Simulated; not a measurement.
**Run report: Ni₂Si, geometry relaxation (part 2 of 2)**

Ni₂Si (Pnma, 12 atoms in the cell); DFT PBE, scalar-relativistic, plane waves, PAW, no spin polarisation; cutoff 420 eV, 8×10×6 k-mesh, Gaussian smearing of 0.1 eV. The structure derives from an entry of the Crystallography Open Database.

Geometry of the input (Å; fractional positions):
```
4.9900  0.0000  0.0000
0.0000  3.7200  0.0000
0.0000  0.0000  7.0300
Si 0.2860  0.7500  0.6140
Si 0.7140  0.2500  0.3860
Si 0.2140  0.2500  0.1140
Si 0.7860  0.7500  0.8860
Ni 0.9580  0.7500  0.2030
Ni 0.0420  0.2500  0.7970
Ni 0.5420  0.2500  0.7030
Ni 0.4580  0.7500  0.2970
Ni 0.8250  0.7500  0.5630
Ni 0.1750  0.2500  0.4370
Ni 0.6750  0.2500  0.0630
Ni 0.3250  0.7500  0.9370
```

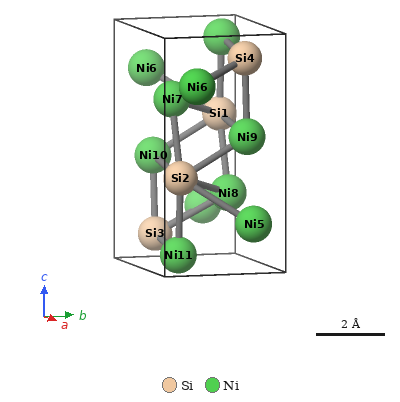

**Figure 1.** The geometry at step 3 of the log (ball-and-stick view of the cell of the calculation, seen slightly off an axis; atoms are numbered from 1 in the order of the input).

Output, continued
```
--- Forces (eV/Å), atoms counted from 1 ---
  atom   1  Si     0.00246681     0.00000000    -0.00012736
  atom   2  Si    -0.00246681     0.00000000     0.00012736
  atom   3  Si    -0.00246681     0.00000000    -0.00012736
  atom   4  Si     0.00246681     0.00000000     0.00012736
  atom   5  Ni    -0.00185441     0.00000000     0.00199079
  atom   6  Ni     0.00185441    -0.00000000    -0.00199079
  atom   7  Ni     0.00185441     0.00000000     0.00199079
  atom   8  Ni    -0.00185441    -0.00000000    -0.00199079
  atom   9  Ni    -0.00169171     0.00000000     0.00053374
  atom  10  Ni     0.00169171     0.00000000    -0.00053374
  atom  11  Ni     0.00169171     0.00000000     0.00053374
  atom  12  Ni    -0.00169171    -0.00000000    -0.00053374
  max |Σ_I F_I| component: 4.34e-18 eV/Å
--- Stress (GPa, compression-positive) ---
        0.020311       0.000000       0.000000
        0.000000       0.029734       0.000000
        0.000000       0.000000      -0.019259
  P = ⅓ Tr σ = 0.0103 GPa (0.103 kbar)
--- Band table (eV; the first three rows and the last of 120) ---
  k-point 0: bands = ["-86.5723", "-86.5719", "-86.5675", "-86.5675", "-86.4184", "-86.4181", "-86.4121", "-86.4120", "-47.0452", "-47.0429", "-47.0410", "-47.0372", "-47.0017", "-46.9919", "-46.9756", "-46.9676", "-46.9458", "-46.9432", "-46.9189", "-46.9169", "-46.8982", "-46.8971", "-46.8961", "-46.8954", "-46.8376", "-46.8343", "-46.8008", "-46.8003", "-46.7772", "-46.7710", "-46.7417", "-46.7411", "4.3802", "6.9461", "6.9905", "8.7791", "10.3717", "10.8502", "11.5958", "11.9729", "12.2845", "12.3537", "12.6077", "12.6584", "12.8578", "12.9285", "13.0782", "13.2366", "13.5693", "13.6241", "13.7172", "13.7942", "13.8641", "13.8815", "14.2936", "14.3953", "14.4262", "14.5895", "14.6309", "14.7548", "14.8400", "14.9045", "15.0580", "15.0844", "15.1143", "15.1403", "15.1432", "15.2633", "15.3769", "15.3867", "15.4174", "15.6073", "15.6581", "15.7269", "15.7960", "15.8904", "16.0366", "16.0654", "16.3827", "16.7636", "17.6350", "17.8409", "18.8364", "19.2220", "19.4475", "19.8696", "20.5364", "20.5595", "21.1195", "21.5075", "22.0453", "22.1874", "23.1124", "23.2439", "23.4069", "24.6294"]
  k-point 1: bands = ["-86.5723", "-86.5719", "-86.5675", "-86.5675", "-86.4184", "-86.4181", "-86.4121", "-86.4120", "-47.0452", "-47.0434", "-47.0404", "-47.0373", "-47.0012", "-46.9929", "-46.9748", "-46.9679", "-46.9456", "-46.9434", "-46.9187", "-46.9170", "-46.8981", "-46.8972", "-46.8960", "-46.8954", "-46.8374", "-46.8345", "-46.8007", "-46.8003", "-46.7768", "-46.7714", "-46.7417", "-46.7412", "4.4603", "6.2538", "7.6861", "8.7866", "10.4085", "10.9069", "11.4033", "11.9272", "12.2356", "12.3148", "12.6550", "12.8129", "12.8521", "12.8954", "13.0418", "13.2829", "13.5424", "13.6037", "13.6092", "13.7403", "13.9171", "14.0215", "14.2480", "14.3524", "14.3706", "14.5082", "14.7667", "14.7670", "14.7986", "14.8557", "15.0630", "15.1242", "15.1274", "15.2198", "15.2371", "15.2602", "15.3615", "15.4141", "15.4361", "15.6259", "15.6553", "15.7289", "15.8182", "15.8633", "16.0264", "16.2387", "16.3124", "16.7239", "17.5645", "17.7840", "18.2297", "18.7615", "20.2100", "20.4975", "20.5217", "20.5286", "20.9895", "21.5170", "21.8136", "22.4637", "23.1279", "23.3450", "23.4224", "24.5335"]
  k-point 2: bands = ["-86.5722", "-86.5720", "-86.5675", "-86.5675", "-86.4183", "-86.4182", "-86.4121", "-86.4120", "-47.0450", "-47.0441", "-47.0394", "-47.0378", "-46.9998", "-46.9951", "-46.9728", "-46.9690", "-46.9452", "-46.9439", "-46.9183", "-46.9173", "-46.8980", "-46.8975", "-46.8958", "-46.8955", "-46.8368", "-46.8351", "-46.8007", "-46.8004", "-46.7756", "-46.7725", "-46.7416", "-46.7413", "4.6985", "5.6137", "8.2903", "8.7783", "10.5115", "11.0419", "11.1028", "11.7371", "12.1803", "12.4024", "12.5448", "12.6977", "12.9842", "13.0058", "13.0637", "13.3551", "13.4159", "13.5101", "13.5470", "13.6639", "13.9906", "14.1571", "14.2281", "14.3037", "14.3661", "14.4651", "14.7637", "14.7734", "14.8607", "14.8700", "15.0509", "15.0845", "15.1576", "15.2466", "15.3124", "15.3309", "15.3608", "15.4933", "15.5024", "15.6317", "15.7066", "15.7121", "15.8260", "15.9906", "16.0287", "16.1322", "16.6276", "16.6489", "16.8546", "17.9459", "18.1087", "18.2720", "20.1232", "20.2068", "20.8834", "21.1205", "21.1576", "21.5274", "21.9509", "23.1429", "23.2270", "23.3731", "23.7286", "24.0211"]
  k-point 119: bands = ["-86.5697", "-86.5697", "-86.5697", "-86.5697", "-86.4152", "-86.4152", "-86.4152", "-86.4152", "-47.0421", "-47.0421", "-47.0421", "-47.0421", "-46.9873", "-46.9873", "-46.9873", "-46.9873", "-46.9370", "-46.9370", "-46.9370", "-46.9370", "-46.8891", "-46.8891", "-46.8891", "-46.8891", "-46.8151", "-46.8151", "-46.8151", "-46.8151", "-46.7604", "-46.7604", "-46.7604", "-46.7604", "7.8291", "7.8291", "7.8291", "7.8291", "9.9282", "9.9282", "9.9282", "9.9282", "12.6114", "12.6114", "12.6114", "12.6114", "13.0552", "13.0552", "13.0552", "13.0552", "13.6283", "13.6283", "13.6283", "13.6283", "14.0534", "14.0534", "14.0534", "14.0534", "14.4339", "14.4339", "14.4339", "14.4339", "14.8253", "14.8253", "14.8253", "14.8253", "15.0432", "15.0432", "15.0432", "15.0432", "15.2787", "15.2787", "15.2787", "15.2787", "15.5717", "15.5717", "15.5717", "15.5717", "16.2734", "16.2734", "16.2734", "16.2734", "17.4735", "17.4735", "17.4735", "17.4735", "19.5455", "19.5455", "19.5455", "19.5455", "22.2169", "22.2169", "22.2169", "22.2169", "23.6866", "23.6866", "23.6866", "23.6866"]
--- Relaxed structure (4 steps of the walk, 4 accepted, 1 SCFs on fresh bases) ---
  F+E_penalty+E_count = -49267.58582360 eV   max|allowed force component| = 2.467e-3 eV/Å   (the final SCF, on the basis selected at the relaxed cell)
  cell:  # Å, volume = 132.5568 Å³
    - [5.0220617809701436, 0.0, 0.0]
    - [0.0, 3.729909355179751, 0.0]
    - [0.0, 0.0, 7.0765535566139395]
  atoms:
    - { symbol: Si, position: [0.286779678755673, 0.75, 0.6147108619500087] }
    - { symbol: Si, position: [0.713220321244327, 0.25, 0.3852891380499911] }
    - { symbol: Si, position: [0.21322032124432705, 0.25, 0.1147108619500088] }
    - { symbol: Si, position: [0.7867796787556731, 0.75, 0.8852891380499912] }
    - { symbol: Ni, position: [0.9593959776254857, 0.75, 0.20384092786063646] }
    - { symbol: Ni, position: [0.04060402237451455, 0.25, 0.7961590721393635] }
    - { symbol: Ni, position: [0.5406040223745148, 0.25, 0.7038409278606365] }
    - { symbol: Ni, position: [0.45939597762548545, 0.75, 0.29615907213936343] }
    - { symbol: Ni, position: [0.8305792014291186, 0.75, 0.5603012839161179] }
    - { symbol: Ni, position: [0.1694207985708815, 0.25, 0.43969871608388206] }
    - { symbol: Ni, position: [0.6694207985708815, 0.25, 0.0603012839161179] }
    - { symbol: Ni, position: [0.33057920142911845, 0.75, 0.9396987160838823] }
```

Trajectory as extended XYZ (Å, eV, eV/Å), 5 frames, from step=1 to step=5
```
12
Lattice="4.9900 0.0000 0.0000 0.0000 3.7200 0.0000 0.0000 0.0000 7.0300" Properties=species:S:1:pos:R:3:forces:R:3 step=1 energy=-49267.53756 pressure_GPa=3.40
Si    1.4271    2.7900    4.3164   -0.0281   0.0000  -0.0516
Si    3.5629    0.9300    2.7136    0.0281   0.0000   0.0516
Si    1.0679    0.9300    0.8014    0.0281   0.0000  -0.0516
Si    3.9221    2.7900    6.2286   -0.0281   0.0000   0.0516
Ni    4.7804    2.7900    1.4271    0.1017   0.0000   0.1958
Ni    0.2096    0.9300    5.6029   -0.1017   0.0000  -0.1958
Ni    2.7046    0.9300    4.9421   -0.1017   0.0000   0.1958
Ni    2.2854    2.7900    2.0879    0.1017   0.0000  -0.1958
Ni    4.1167    2.7900    3.9579    0.2736   0.0000  -0.2350
Ni    0.8732    0.9300    3.0721   -0.2736   0.0000   0.2350
Ni    3.3683    0.9300    0.4429   -0.2736   0.0000  -0.2350
Ni    1.6218    2.7900    6.5871    0.2736   0.0000   0.2350
12
Lattice="5.0077 0.0000 0.0000 0.0000 3.7289 0.0000 0.0000 0.0000 7.0459" Properties=species:S:1:pos:R:3:forces:R:3 step=2 energy=-49267.57014 pressure_GPa=1.57
Si    1.4342    2.7967    4.3274   -0.0249   0.0000  -0.0349
Si    3.5734    0.9322    2.7185    0.0249   0.0000   0.0349
Si    1.0696    0.9322    0.8044    0.0249   0.0000  -0.0349
Si    3.9381    2.7967    6.2415   -0.0249   0.0000   0.0349
Ni    4.8005    2.7967    1.4338    0.0616   0.0000   0.1078
Ni    0.2072    0.9322    5.6122   -0.0616   0.0000  -0.1078
Ni    2.7110    0.9322    4.9567   -0.0616   0.0000   0.1078
Ni    2.2967    2.7967    2.0892    0.0616   0.0000  -0.1078
Ni    4.1412    2.7967    3.9596    0.1721   0.0000  -0.1398
Ni    0.8665    0.9322    3.0863   -0.1721   0.0000   0.1398
Ni    3.3703    0.9322    0.4366   -0.1721   0.0000  -0.1398
Ni    1.6373    2.7967    6.6093    0.1721   0.0000   0.1398
12
Lattice="5.0228 0.0000 0.0000 0.0000 3.7335 0.0000 0.0000 0.0000 7.0678" Properties=species:S:1:pos:R:3:forces:R:3 step=3 energy=-49267.58487 pressure_GPa=0.00
Si    1.4416    2.8001    4.3424   -0.0074   0.0000  -0.0034
Si    3.5812    0.9334    2.7254    0.0074   0.0000   0.0034
Si    1.0698    0.9334    0.8085    0.0074   0.0000  -0.0034
Si    3.9530    2.8001    6.2593   -0.0074   0.0000   0.0034
Ni    4.8187    2.8001    1.4428    0.0093   0.0000   0.0005
Ni    0.2042    0.9334    5.6251   -0.0093   0.0000  -0.0005
Ni    2.7156    0.9334    4.9767   -0.0093   0.0000   0.0005
Ni    2.3073    2.8001    2.0911    0.0093   0.0000  -0.0005
Ni    4.1693    2.8001    3.9618    0.0202   0.0000  -0.0110
Ni    0.8536    0.9334    3.1060   -0.0202   0.0000   0.0110
Ni    3.3650    0.9334    0.4279   -0.0202   0.0000  -0.0110
Ni    1.6578    2.8001    6.6399    0.0202   0.0000   0.0110
12
Lattice="5.0221 0.0000 0.0000 0.0000 3.7299 0.0000 0.0000 0.0000 7.0766" Properties=species:S:1:pos:R:3:forces:R:3 step=4 energy=-49267.58515 pressure_GPa=0.01
Si    1.4402    2.7974    4.3500    0.0025   0.0000  -0.0001
Si    3.5818    0.9325    2.7265   -0.0025   0.0000   0.0001
Si    1.0708    0.9325    0.8118   -0.0025   0.0000  -0.0001
Si    3.9513    2.7974    6.2648    0.0025   0.0000   0.0001
Ni    4.8181    2.7974    1.4425   -0.0019   0.0000   0.0021
Ni    0.2039    0.9325    5.6341    0.0019   0.0000  -0.0021
Ni    2.7149    0.9325    4.9808    0.0019   0.0000   0.0021
Ni    2.3071    2.7974    2.0958   -0.0019   0.0000  -0.0021
Ni    4.1712    2.7974    3.9650   -0.0017   0.0000   0.0005
Ni    0.8508    0.9325    3.1116    0.0017   0.0000  -0.0005
Ni    3.3619    0.9325    0.4267    0.0017   0.0000   0.0005
Ni    1.6602    2.7974    6.6498   -0.0017   0.0000  -0.0005
12
Lattice="5.0221 0.0000 0.0000 0.0000 3.7299 0.0000 0.0000 0.0000 7.0766" Properties=species:S:1:pos:R:3:forces:R:3 step=5 energy=-49267.58582 pressure_GPa=0.01
Si    1.4402    2.7974    4.3500    0.0025   0.0000  -0.0001
Si    3.5818    0.9325    2.7265   -0.0025   0.0000   0.0001
Si    1.0708    0.9325    0.8118   -0.0025   0.0000  -0.0001
Si    3.9513    2.7974    6.2648    0.0025   0.0000   0.0001
Ni    4.8181    2.7974    1.4425   -0.0019   0.0000   0.0020
Ni    0.2039    0.9325    5.6341    0.0019   0.0000  -0.0020
Ni    2.7149    0.9325    4.9808    0.0019   0.0000   0.0020
Ni    2.3071    2.7974    2.0958   -0.0019   0.0000  -0.0020
Ni    4.1712    2.7974    3.9650   -0.0017   0.0000   0.0005
Ni    0.8508    0.9325    3.1116    0.0017   0.0000  -0.0005
Ni    3.3619    0.9325    0.4267    0.0017   0.0000   0.0005
Ni    1.6602    2.7974    6.6498   -0.0017   0.0000  -0.0005
```

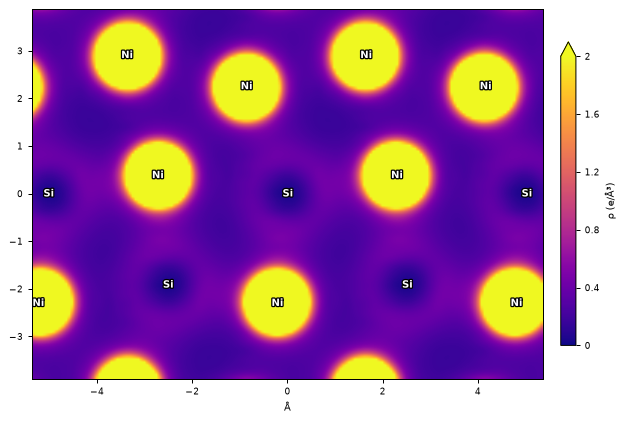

**Figure 2.** Valence pseudo-density on the (010) plane of the conventional cell. Atoms in the plane: Si and Ni. Si–Ni (2.31 Å): the density is about 0.46 e/Å³ at the midpoint. Si–Ni (2.42 Å): ρ is about 0.4 e/Å³ halfway. Away from the nuclei the density in this plane falls to 0.16 e/Å³ at its lowest. The plotted fields are those of the smooth pseudo-waves, so they aren't physical inside the PAW spheres.

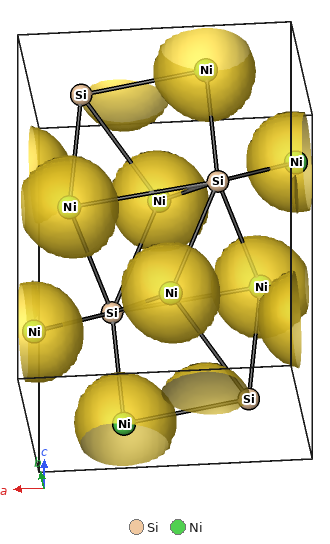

**Figure 3.** Isosurface of the valence electron density at 0.6 e/Å³ (yellow), seen at an oblique angle. Sticks mark near contacts. The outline is the cell set on symmetry axes. At this value the density breaks into separate islands; it holds about 80 % of the electrons treated as valence (semicore included). It is pinched off along the Si–Ni (2.31 Å), Si–Ni (2.42 Å) and Si–Ni (2.58 Å) contacts. On the grid the lowest density along these lines, outside the cores, is 0.44 e/Å³ (Si–Ni, 2.31 Å), 0.39 e/Å³ (Si–Ni, 2.42 Å) and 0.31 e/Å³ (Si–Ni, 2.58 Å).

Key numbers

| quantity | value |
| --- | --- |
| outcome | converged |
| space group (tolerance 0.01 Å) | Pnma (62) |
| electrons treated | 160 |
| free energy | −49267.5858 eV |
| Fermi energy | 16.982 eV |
| gap on the k-point mesh | none (metallic) |
| pressure | 0.01 GPa |
| final volume | 132.56 Å³ |
| largest force (length of the vector) at the end | 0.003 eV/Å |
| final cell | a = 5.022 Å, b = 3.730 Å, c = 7.077 Å, α = 90.00°, β = 90.00°, γ = 90.00° |
| wall time | 2.2 min (CPU time 8.7 min) |
| peak memory | 1.4 GiB |

The run has no spin polarisation, so a magnetic state may lie lower.
